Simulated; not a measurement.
# Two runs on LuNiC2

System: LuNiC2 (Amm2, 4 atoms in the cell).
Method of run 1: Kohn-Sham DFT of a periodic cell, BLYP, built-in PAW, spin-polarised.

The structure derives from a Materials Project entry. Text and figures count atoms from 1; the logs count them from 0 in places.

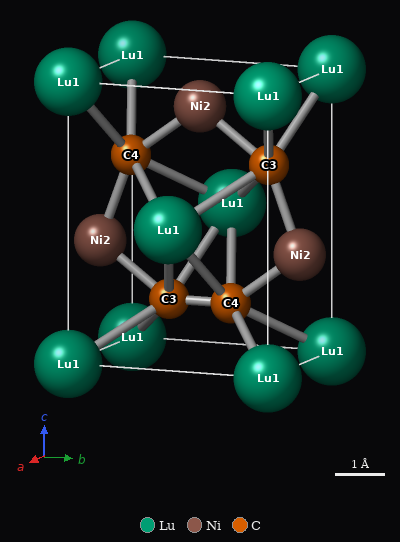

The structure as given in the input (ball-and-stick view of the cell 2 times as large as that of the calculation, set on its symmetry axes, seen slightly off an axis; atoms are numbered from 1 in the order of the input). An atom can appear more than once, as a periodic image.

Input file, run 1:
```yaml
crystal:
  lattice:
    - [3.44770319, 0.0, 0.0]
    - [0.0, 2.22836484, 2.95699915]
    - [0.0, -2.22836484, 2.95699915]
  atoms:
    - { symbol: Lu, position: [0.0, 0.99823287, 0.99823287] }
    - { symbol: Ni, position: [0.5, 0.38890523, 0.38890523], spin: 1.0 }
    - { symbol: C, position: [0.5, 0.54479085, 0.85307206] }
    - { symbol: C, position: [0.5, 0.85307206, 0.54479085] }
hamiltonian:
  xc: blyp
  pseudopotentials: { kind: paw }
magnetization:
  spin_polarized: true
kpoints:
  mp_grid: { grid: [8, 8, 8] }
scf:
  occupations: { method: fermi_dirac, width: 0.05 }
output:
  forces: true
  stress: true
  write_density: true
  write_potential: true
  elf: true
  volumetric_format: npy
relax:
  f_tol: 0.01
  max_steps: 40
  cell: { stress_tol: 0.05 }
```

Command:
```bash
dft run input.yaml --threads 2 --pin off --max-ram 5632MiB --backend cpu --events-out ev --progress --plain --runs-dir out
```

Hardware: 2 threads of Intel Xeon (Granite Rapids), 16 GiB of memory available, shared host.

Output, shortened to warnings, some set-up lines, iterations and results (run 1):
```
WARN: the starting moments were not kept: the SCF closed with an absolute magnetisation of 1.0e-6 μB, where they sum to 1 μB in size (1 site). That is at most 0.1 of that sum. Measured as dr2_m measures the in/out step, that magnetisation stands 5.5e-13 eV from none, at or under the dr2_threshold of 1.0e-7 eV: it is no larger than a step whose dr2_m would equal this threshold. The system may hold …
Basis set: ecut = 420 eV, 893 PW (Γ), exchange–correlation on 48×50×50 points (8 copies of the dense FFT grid, shifted against one another)
Symmetry: 4 space group operations
k-points: 105 of 512 (time reversal used)
Initial density: superposition of atomic densities (chi_scale 0.1, normalization cell, long waves kept (reshape's long-wave potential 0.00 eV rms))
[...]
SCF iter   1: F=—  HF=-21112.163355 eV  |F-HF|=—  |Δ(HF+E_count)|=         —  Δρ=1.34e-1 (↑1.34e-1 ↓1.04e-1)  dr2=2.07e1  dr2_m=1.41e-1  M=0.575 μB ∫|m|=0.831 μB  β_m=0.30  …
SCF iter   2: F=—  HF=-21106.941033 eV  |F-HF|=—  |Δ(HF+E_count)|=    5.22e0  Δρ=5.05e-2 (↑3.12e-2 ↓5.05e-2)  dr2=1.42e0  dr2_m=2.38e-1  M=0.395 μB ∫|m|=0.639 μB  β_m=0.30  …
SCF iter   3: F=—  HF=-21107.362634 eV  |F-HF|=—  |Δ(HF+E_count)|=   4.22e-1  Δρ=3.87e-2 (↑2.75e-2 ↓3.87e-2)  dr2=7.54e-1  dr2_m=2.41e-1  M=0.315 μB ∫|m|=0.550 μB  β_m=0.54  …
SCF iter   4: F=—  HF=-21108.607086 eV  |F-HF|=—  |Δ(HF+E_count)|=    1.24e0  Δρ=4.48e-2 (↑1.08e-2 ↓4.48e-2)  dr2=1.06e0  dr2_m=1.34e-1  M=0.104 μB ∫|m|=0.251 μB  β_m=0.82  …
SCF iter   5: F=—  HF=-21108.842178 eV  |F-HF|=—  |Δ(HF+E_count)|=   2.35e-1  Δρ=1.49e-2 (↑1.49e-2 ↓1.18e-2)  dr2=1.69e-1  dr2_m=1.39e-3  M=0.012 μB ∫|m|=0.033 μB  β_m=0.78  …
[... 97 lines ...]
SCF iter   6: F=—  HF=-21108.940331 eV  |F-HF|=—  |Δ(HF+E_count)|=  6.00e-10  Δρ=2.65e-7 (↑2.65e-7 ↓2.64e-7)  dr2=1.52e-10  dr2_m=1.15e-16  M=-0.000 μB ∫|m|=0.000 μB  …
SCF iter   7: F=—  HF=-21108.940331 eV  |F-HF|=—  |Δ(HF+E_count)|=  1.71e-10  Δρ=1.07e-7 (↑1.07e-7 ↓1.07e-7)  dr2=1.53e-11  dr2_m=2.00e-17  M=0.000 μB ∫|m|=0.000 μB  β_m=0.70 …
SCF iter   8: F=-21108.940331 eV  HF=-21108.940331 eV  |F-HF|=1.09e-11  |Δ(HF+E_count)|=  1.20e-10  Δρ=1.53e-7 (↑1.52e-7 ↓1.53e-7)  dr2=2.79e-11  dr2_m=3.70e-18  M=-0.000 μB …
SCF 9 converged in 8 iterations: F = -21108.940331 eV  dr2 = 2.79e-11
relax step   9: F+E_penalty+E_count = -21108.94033055 eV  Δ(F+E_penalty+E_count) = -1.815e-4 eV  max|allowed force component| = 8.565e-4 eV/Å  Δτ_max = 0.0000 Å  P = -0.008 …
basis re-selected at this cell: Δ(F+E_penalty+E_count) = -1.815e-4 eV, ΔP = +0.001 GPa vs the last step (what re-selecting the basis moved, of the pressure what is left beyond the Pulay correction that the steps carried, after the strain that the cell walked since its last selection, with what the …
SCF converged after 8 iterations
Magnetization: -0.0000 μB (25.5000 up, 25.5000 down)
Absolute magnetization: 0.0000 μB (∫|ρ↑−ρ↓|, with the PAW one-centre terms)
Spin contamination: 0.0000 ħ² per cell (⟨S²⟩ above its minimum at these occupations)
Per-site moments (μB) at R_I (Å): [(-7.513403668136673e-11, 1.0868151936001977), (-5.330746382220739e-10, 0.8011628641096981), (1.0842745023570437e-10, 0.5634897511941456), (1.0842729355645969e-10, 0.5634897511941456)]
Free energy (F): -21108.940331 eV
Harris-Foulkes:  -21108.940331 eV  (|F-HF|=1.09e-11)
Internal energy: -21108.931988 eV  (E = F + TS)
E sigma→0 (E₀):  -21108.936159 eV
Entropy (-TS):   -0.008343 eV (-2.086 meV/atom)
Fermi energy:    16.268699 eV
--- Per-component energies (eV) ---
  E_band       = -226.307093
  E_kinetic    = 881.247062
  E_local      = -10592.139888  (includes V_loc(G=0)·N_el)
  E_nonlocal   = 1256.040725
  E_hartree    = 4442.634523
  E_xc         = -394.408606
  E_vxc        = -479.892708  (∫ρ·V_xc dr)
  E_paw        = -9241.392267  (= ΣΔE_a)
  E_vpaw       = -176.832160  (= ΣTr[D̂ρ^β])
  E_aug_tail   = 0.000461  (compensation charges beyond the density's cutoff)
  E_ewald      = -7460.956152
  E_core_change = 0.042154  (= ΣΔE_core)
  E_smearing   = -0.008343  (= −TS)
  E_closure    = 0.000000  (closes the sum)
  Σ components = -21108.940331   (vs F -21108.940331, Δ=0.00e0)
--- Forces (eV/Å), atoms counted from 1 ---
  atom   1  Lu     0.00000000    -0.00000000    -0.00009111
  atom   2  Ni     0.00000000     0.00000000     0.00010721
  atom   3  C     -0.00000000     0.00085650    -0.00001015
  atom   4  C      0.00000000    -0.00085650    -0.00001015
  max |Σ_I F_I| component: 4.21e-6 eV/Å
--- Stress (GPa, compression-positive) ---
        0.002293      -0.000000       0.000000
       -0.000000      -0.017300      -0.000000
        0.000000      -0.000000      -0.009934
  P = ⅓ Tr σ = -0.0083 GPa (-0.083 kbar)
--- Relaxed structure (7 steps of the walk, 7 accepted, 2 SCFs on fresh bases) ---
[...]
```

For run 2 the input was changed thus:
```diff
-  xc: blyp
+  xc: revpbe
```

What does this change do to the results?

The total energies belong to different methods, so their difference says nothing on which is more stable or more accurate. The volume per atom goes from 12.16 to 11.85 Å³. The functional changes from BLYP to revPBE. The SCF takes 86 iterations over all geometry steps against 89.

Output, shortened to warnings, some set-up lines, iterations and results (run 2):
```
WARN: the starting moments were not kept: the SCF closed with an absolute magnetisation of 4.7e-7 μB, where they sum to 1 μB in size (1 site). That is at most 0.1 of that sum. Measured as dr2_m measures the in/out step, that magnetisation stands 1.0e-13 eV from none, at or under the dr2_threshold of 1.0e-7 eV: it is no larger than a step whose dr2_m would equal this threshold. The system may hold …
Basis set: ecut = 420 eV, 893 PW (Γ), exchange–correlation on 48×50×50 points (8 copies of the dense FFT grid, shifted against one another)
Symmetry: 4 space group operations
k-points: 105 of 512 (time reversal used)
Initial density: superposition of atomic densities (chi_scale 0.1, normalization cell, long waves kept (reshape's long-wave potential 0.00 eV rms))
[...]
SCF iter   1: F=—  HF=-21092.688033 eV  |F-HF|=—  |Δ(HF+E_count)|=         —  Δρ=1.35e-1 (↑1.35e-1 ↓1.05e-1)  dr2=2.08e1  dr2_m=1.30e-1  M=0.595 μB ∫|m|=0.850 μB  β_m=0.30  …
SCF iter   2: F=—  HF=-21087.464786 eV  |F-HF|=—  |Δ(HF+E_count)|=    5.22e0  Δρ=4.78e-2 (↑3.01e-2 ↓4.78e-2)  dr2=1.12e0  dr2_m=2.22e-1  M=0.410 μB ∫|m|=0.661 μB  β_m=0.29  …
SCF iter   3: F=—  HF=-21087.881010 eV  |F-HF|=—  |Δ(HF+E_count)|=   4.16e-1  Δρ=3.69e-2 (↑2.69e-2 ↓3.69e-2)  dr2=6.20e-1  dr2_m=2.25e-1  M=0.331 μB ∫|m|=0.575 μB  β_m=0.54  …
SCF iter   4: F=—  HF=-21089.078352 eV  |F-HF|=—  |Δ(HF+E_count)|=    1.20e0  Δρ=4.41e-2 (↑1.00e-2 ↓4.41e-2)  dr2=9.75e-1  dr2_m=1.35e-1  M=0.113 μB ∫|m|=0.275 μB  β_m=0.82  …
SCF iter   5: F=—  HF=-21089.407685 eV  |F-HF|=—  |Δ(HF+E_count)|=   3.29e-1  Δρ=1.65e-2 (↑1.65e-2 ↓1.27e-2)  dr2=2.16e-1  dr2_m=2.40e-3  M=0.017 μB ∫|m|=0.050 μB  β_m=0.65  …
[... 94 lines ...]
SCF iter   6: F=—  HF=-21089.372169 eV  |F-HF|=—  |Δ(HF+E_count)|=  7.28e-12  Δρ=1.21e-7 (↑1.20e-7 ↓1.21e-7)  dr2=2.72e-11  dr2_m=2.39e-16  M=-0.000 μB ∫|m|=0.000 μB  …
SCF iter   7: F=—  HF=-21089.372169 eV  |F-HF|=—  |Δ(HF+E_count)|=  3.64e-12  Δρ=2.17e-7 (↑2.16e-7 ↓2.17e-7)  dr2=7.73e-11  dr2_m=4.37e-17  M=-0.000 μB ∫|m|=0.000 μB  …
SCF iter   8: F=-21089.372169 eV  HF=-21089.372169 eV  |F-HF|=0.00e0  |Δ(HF+E_count)|=  3.64e-12  Δρ=3.22e-8 (↑3.20e-8 ↓3.22e-8)  dr2=2.72e-12  dr2_m=1.29e-17  M=-0.000 μB …
SCF 9 converged in 8 iterations: F = -21089.372169 eV  dr2 = 2.72e-12
relax step   9: F+E_penalty+E_count = -21089.37216934 eV  Δ(F+E_penalty+E_count) = -6.050e-5 eV  max|allowed force component| = 3.168e-4 eV/Å  Δτ_max = 0.0000 Å  P = +0.002 …
basis re-selected at this cell: Δ(F+E_penalty+E_count) = -6.050e-5 eV, ΔP = +0.000 GPa vs the last step (what re-selecting the basis moved, of the pressure what is left beyond the Pulay correction that the steps carried, after the strain that the cell walked since its last selection, with what the …
SCF converged after 8 iterations
Magnetization: -0.0000 μB (25.5000 up, 25.5000 down)
Absolute magnetization: 0.0000 μB (∫|ρ↑−ρ↓|, with the PAW one-centre terms)
Spin contamination: 0.0000 ħ² per cell (⟨S²⟩ above its minimum at these occupations)
Per-site moments (μB) at R_I (Å): [(1.637978641457214e-10, 1.0744155351368971), (-1.1068186145480277e-9, 0.796444761400974), (-1.527204827785807e-10, 0.5688513956721007), (-1.5272034413333232e-10, 0.5688513956721007)]
Free energy (F): -21089.372169 eV
Harris-Foulkes:  -21089.372169 eV  (|F-HF|=0.00e0)
Internal energy: -21089.363984 eV  (E = F + TS)
E sigma→0 (E₀):  -21089.368077 eV
Entropy (-TS):   -0.008186 eV (-2.046 meV/atom)
Fermi energy:    16.320952 eV
--- Per-component energies (eV) ---
  E_band       = -220.516602
  E_kinetic    = 879.926097
  E_local      = -10485.078377  (includes V_loc(G=0)·N_el)
  E_nonlocal   = 1259.286852
  E_hartree    = 4396.514792
  E_xc         = -401.586403
  E_vxc        = -489.516219  (∫ρ·V_xc dr)
  E_paw        = -9212.644616  (= ΣΔE_a)
  E_vpaw       = -178.165165  (= ΣTr[D̂ρ^β])
  E_aug_tail   = 0.000553  (compensation charges beyond the density's cutoff)
  E_ewald      = -7525.613139
  E_core_change = -0.169743  (= ΣΔE_core)
  E_smearing   = -0.008186  (= −TS)
  E_closure    = 0.000000  (closes the sum)
  Σ components = -21089.372169   (vs F -21089.372169, Δ=0.00e0)
--- Forces (eV/Å), atoms counted from 1 ---
  atom   1  Lu     0.00000000     0.00000000     0.00031671
  atom   2  Ni    -0.00000000    -0.00000000     0.00012072
  atom   3  C      0.00000000     0.00022416    -0.00021892
  atom   4  C     -0.00000000    -0.00022416    -0.00021892
  max |Σ_I F_I| component: 4.14e-7 eV/Å
--- Stress (GPa, compression-positive) ---
        0.004636       0.000000       0.000000
        0.000000      -0.001238       0.000000
        0.000000       0.000000       0.003549
  P = ⅓ Tr σ = 0.0023 GPa (0.023 kbar)
--- Relaxed structure (7 steps of the walk, 7 accepted, 2 SCFs on fresh bases) ---
[...]
```

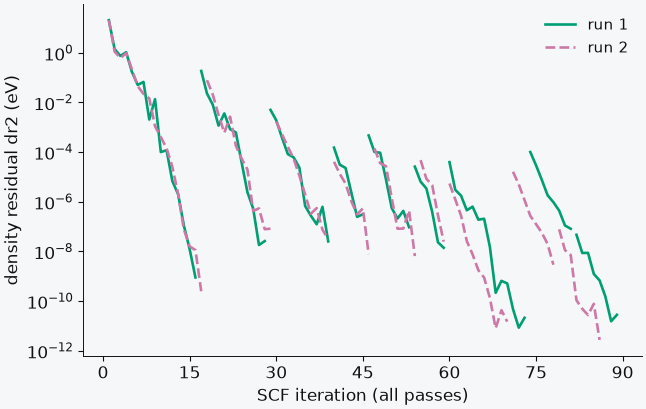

Convergence of the two runs: density residual dr2 against the SCF iteration. A break in a curve parts two SCF passes. Run 1 takes 89 iterations in all, and run 2 takes 86.

The two runs side by side:

| quantity | run 1 | run 2 |
| --- | --- | --- |
| outcome | converged | converged |
| free energy per atom (eV) | −5277.2351 | −5272.3430 |
| energy per atom, smearing taken to zero (eV) | −5277.2340 | −5272.3420 |
| gap on the mesh (eV) | 0.00 | 0.00 |
| net moment of the cell (μB) | 0.00 | 0.00 |
| absolute moment of the cell (μB) | 0.00 | 0.00 |
| pressure (GPa) | −0.01 | 0.00 |
| volume per atom (Å³) | 12.16 | 11.85 |
| largest force (eV/Å) | 0.001 | 0.000 |
| SCF iterations | 89 | 86 |
| irreducible k-points | 105 | 105 |
| wall time (shared host) | 1.9 min | 1.8 min |

For both runs: Warnings: starting moments were lost or changed. Points of doubt noted for this run: forces on files of another functional.
